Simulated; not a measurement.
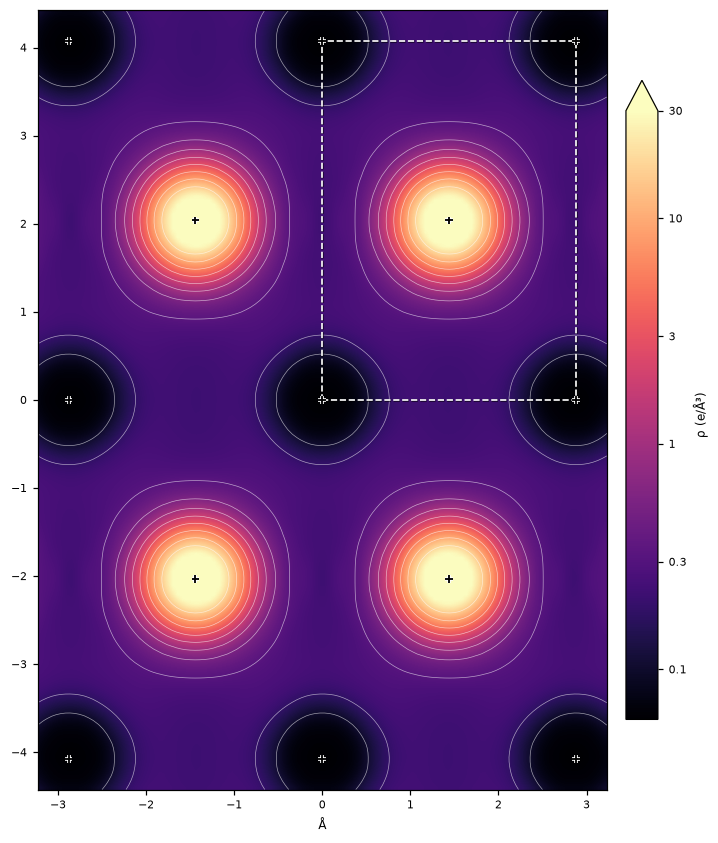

The valence charge density (pseudo) on a plane through atoms (crosses mark nuclei in the plane).

These are results of DFT, PBE, plane-wave PAW, default files, scalar-relativistic, not measurements.

Candidates:
A. ZnS, a = 3.83 Å, b = 3.83 Å, c = 5.47 Å, α = 90.00°, β = 90.00°, γ = 90.00°. Space group I-4m2.
B. Cu2O, a = 4.27 Å, b = 4.27 Å, c = 4.40 Å, α = 90.00°, β = 90.00°, γ = 90.00°. Space group P4₂/nnm; computed without spin polarisation.
C. AlNi, a = 2.88 Å, b = 2.88 Å, c = 2.88 Å, α = 90.00°, β = 90.00°, γ = 90.00°. Space group Pm-3m; computed pressure about 2 GPa in this cell; the program warned that a starting moment wasn't kept; spin-polarised, but the moments vanished.

Q: Which system is this?

A: Candidate C: AlNi on the (110) plane of the conventional cell, which holds Al and Ni. Al–Ni (2.50 Å): ρ is about 0.3 e/Å³ halfway.

Timing: 3 timed runs behind this (inputs of 2 to 6 atoms) needed 6.2 to 11 s of wall time each, on one thread of Intel Xeon 6975P-C (Granite Rapids). The hosts were shared with other jobs. The program was a development build.
